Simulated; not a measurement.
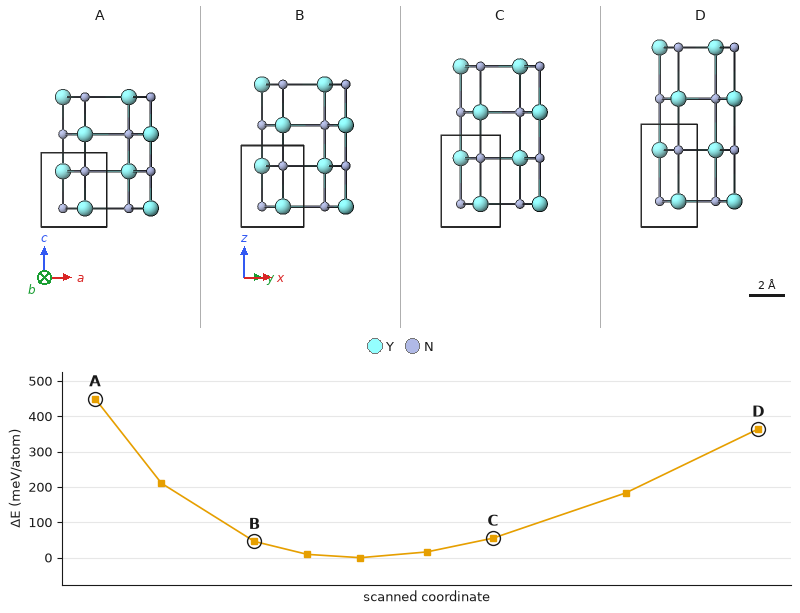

Frames of a one-coordinate scan of a crystal of YN (P6_3/mmc). x, y and z are the Cartesian axes of the input. The picture is a ball-and-stick view of the cell of the calculation, repeated 2 × 2 × 2 with one cell outlined, seen along the b axis.

Theory: DFT PBEsol, scalar-relativistic, plane waves, PAW. Set-up: plane-wave cutoff 420 eV; k-point mesh 9 × 9 × 6; occupations gaussian; smearing width 0.05 eV; no spin polarisation. Energies (free energies at the smearing named) are counted from the cell as listed in its source, which wasn't relaxed.

### What is being scanned?

The ratio of the cell's length along z to its lengths across, counted as 1 for the reference, is changed at fixed volume (a c/a path), with the atoms kept at their fractional coordinates. In the frames the relative ratio is 0.80 (A), 0.92 (B), 1.10 (C), 1.30 (D). The lowest computed point lies at the relative ratio 1.00 (0 meV/atom). The end points stand at 450 meV/atom (0.80) and 364 meV/atom (1.30). The unrelaxed reference is under a pressure of −4.9 GPa. The distortion keeps the space group P6_3/mmc. At the relative ratio 1.30 the cell of the drawing goes a 4.040 → 3.702 Å, b 4.040 → 3.702 Å, c 4.930 → 5.872 Å. The band gap on the mesh, 0.66 eV in the reference, closes at 0.80.

Time and hardware: 9 of the runs behind this (PBEsol single point; inputs of 4 atoms) needed 2.8 to 3.1 s of wall time each (median 2.8 s), on one thread (processor not recorded). The program was a development build.
